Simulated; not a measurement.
Consider CaCN$_{2}$.

Input file:

```
crystal:
  lattice:
    - [1.8299924743, 1.0565466477, 4.9317421381]
    - [-1.8299924743, 1.0565466477, 4.9317421381]
    - [0.0, -2.1130932953, 4.9317421381]
  atoms:
    - { symbol: Ca, position: [0.0, 0.0, 0.0] }
    - { symbol: C, position: [0.5, 0.5, 0.5] }
    - { symbol: "N", position: [0.5829692468, 0.5829692468, 0.5829692468] }
    - { symbol: "N", position: [0.4170307532, 0.4170307532, 0.4170307532] }
kpoints:
  mp_grid: { grid: [6, 6, 6] }
  band_path:
    path:
      - [0.0, 0.0, 0.0]
      - [0.5, 0.5, 0.5]
      - [0.8027358736, 0.1972641264, 0.5]
      - [0.5, -0.1972641264, 0.1972641264]
      - [0.5, 0.0, 0.0]
      - [0.3486320632, -0.3486320632, 0.0]
      - [0.6513679368, 0.0, 0.3486320632]
      - [0.5, 0.0, 0.5]
    npoints: 1
hamiltonian:
  xc: pbe0
scf:
  occupations: { method: fixed }
  n_extra_bands: 5
output:
  forces: true
  stress: true
  eigenvalues: true
  write_density: true
  write_potential: true
  elf: true
  volumetric_format: npy
```

Launched as:

```sh
dft run input.yaml --threads 2 --pin off --max-ram 2211MiB --backend cpu --events-out ev --progress --plain --runs-dir out
```

Below, planes, directions and counts refer to the conventional cell (a = 3.66 Å, b = 3.66 Å, c = 14.80 Å, α = 90.00°, β = 90.00°, γ = 120.00°).

Space group R-3m; started from the measured structure prototype, which need not be the ambient phase; not relaxed (largest force 0.5 eV/Å).

These are results of DFT, PBE0, plane waves, PAW, not measurements.

> Predict the valence pseudo-density and electron localisation function between the atoms.

C–N (1.23 Å): ρ at the midpoint is about 3 e/Å³; the ELF peaks at about 0.85 between the atoms (inside overlapping PAW spheres, so only a guide); a multiple bond.

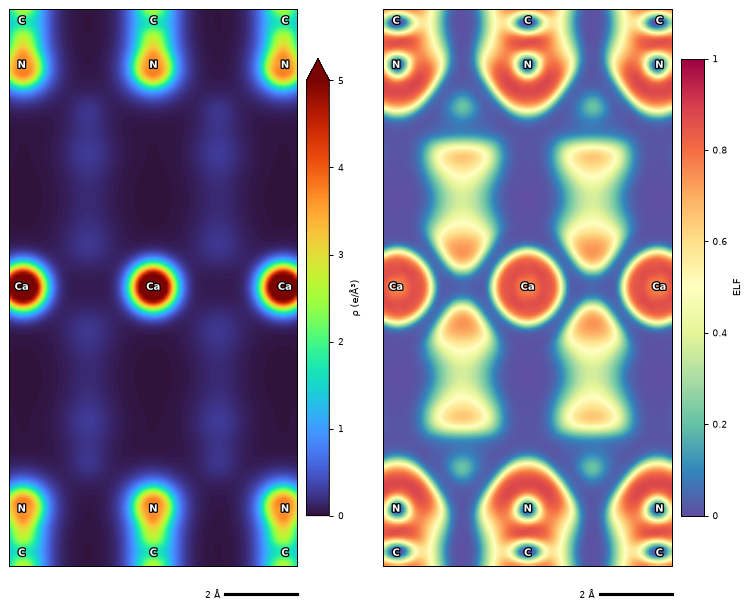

Computed valence pseudo-density and electron localisation function on the (010) plane of the conventional cell, in this order. 

The density is the valence pseudo-density of a PAW calculation; it isn't the true density close to the nuclei.

The PBE0 single point behind this (4 atoms in its input) needed 2 min on 2 threads of Arm Neoverse V1. The host was shared, so the time is rough. The program was a development build.
